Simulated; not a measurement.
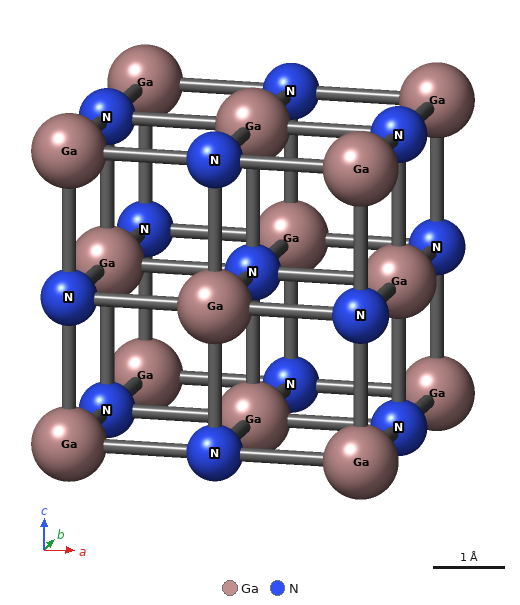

This is a symmetric starting cell of GaN. The picture is a ball-and-stick view of the conventional cell (4 times the calculation's cell), seen slightly off an axis. Lengths and directions refer to the drawn axes.

The calculation used an electronic-structure code, DFT PBE, scalar-relativistic, plane waves, PAW. (plane-wave cutoff 420 eV; k-point mesh 14 × 14 × 14; occupations gaussian; smearing width 0.05 eV; no spin polarisation)

Change: All lengths are scaled by +3.8 % (volume +11.8 %), the atoms keeping their fractional coordinates. No relaxation follows. The starting cell wasn't computed here and needn't be at equilibrium, so pressure and forces aren't due to the change alone.

Q: What does the calculation give for the changed structure?

A: Some distances before and after: Ga–N 2.135 → 2.216 Å. The space group stays Fm-3m (No. 225). The pressure is −18.1 GPa (not all of it need come from the change, since the unchanged cell can be under pressure at this level too). All forces vanish by symmetry.

The changed structure in the same view:

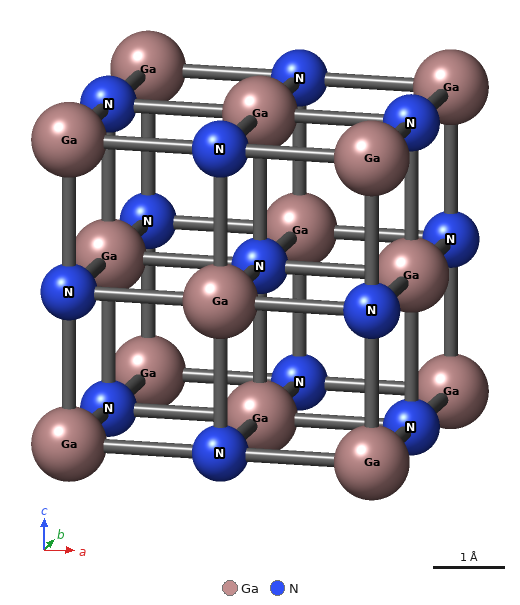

Cost: the PBE single point behind this (2 atoms in its input) took 4.1 s on one thread (processor not recorded). The command was `dft run input.yaml --threads 1 --pin off --max-ram 1331MiB --backend cpu --events-out ev --progress --plain --runs-dir out`. The program was a development build.
